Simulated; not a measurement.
Consider YPd₃.

Space group Pm-3m; the calculation finds a residual pressure of about 3 GPa at this fixed cell.

```yaml
crystal:
  lattice:
    - [4.06800, 0.00000, 0.00000]
    - [0.00000, 4.06800, 0.00000]
    - [0.00000, 0.00000, 4.06800]
  atoms:
    - { symbol: Y, position: [0.00000, 0.00000, 0.00000] }
    - { symbol: Pd, position: [0.00000, 0.50000, 0.50000] }
    - { symbol: Pd, position: [0.50000, 0.00000, 0.50000] }
    - { symbol: Pd, position: [0.50000, 0.50000, 0.00000] }
```

Theory: DFT r2SCAN, scalar-relativistic, plane waves, PAW.

### What makes up the frontier states of this crystal?

The calculation finds no gap at the Fermi level. The states at the Fermi level: Pd 4d (60 %), Y 4d (20 %) and Y 5s (15 %) by Löwdin projection on a minimal orbital set; in space Pd about 90 % and Y about 10 %. The two measures disagree here: the projection uses a minimal set of atomic orbitals, while the spatial cells share out diffuse density by volume.

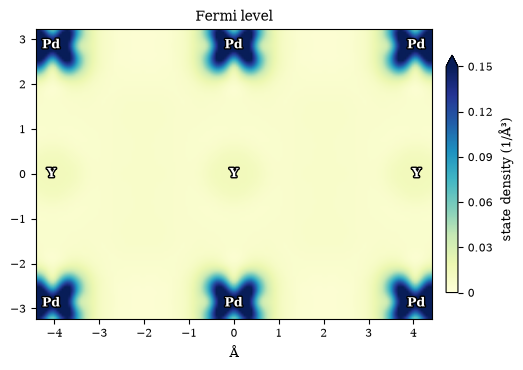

Computed densities of these states (window −0.25 to +0.25 eV about the Fermi level) on the (101) plane of the conventional cell.

Core electrons are frozen (PAW), so the fields are smoothed inside the atomic spheres.

Run time: 16 s on 1 thread of Arm Neoverse N1, with other jobs on the host, peak memory 0.47 GiB.
